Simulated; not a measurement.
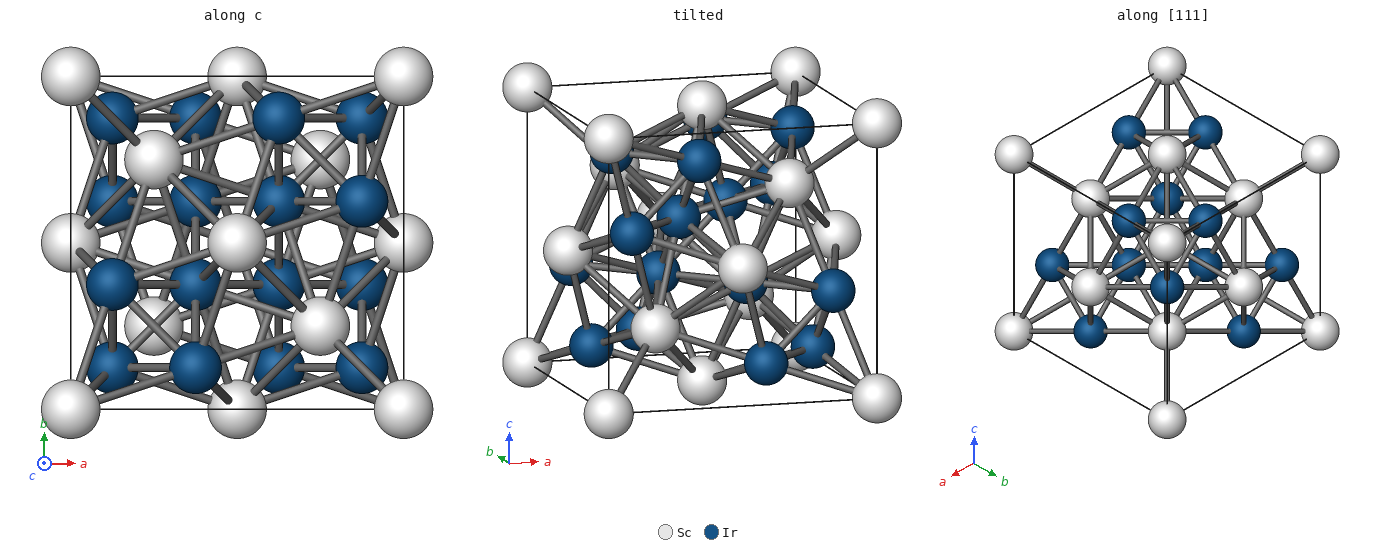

A ball-and-stick rendering, viewed along the c axis, slightly off an axis and along [111]. The frame is the conventional unit cell; atoms at its boundary are shown with their periodic copies.

The composition is ScIr₂.

> Identify the structure type.

Cubic Laves phase (C15, MgCu₂ type).

> Give the coordination environment of Ir.

Six Sc and six Ir.

> What kind of network do the bonds form?

The bonds build a three-dimensional framework.

The structure was taken from a structure as deposited in the Crystallography Open Database. The geometry comes from a coarse first relaxation with the program, DFT PBE, scalar-relativistic, plane waves, PAW.

Run time: the PBE cell relaxation behind this took 10 s of wall time on one thread of Intel Xeon Platinum 8375C (Ice Lake). Shared host; development build.
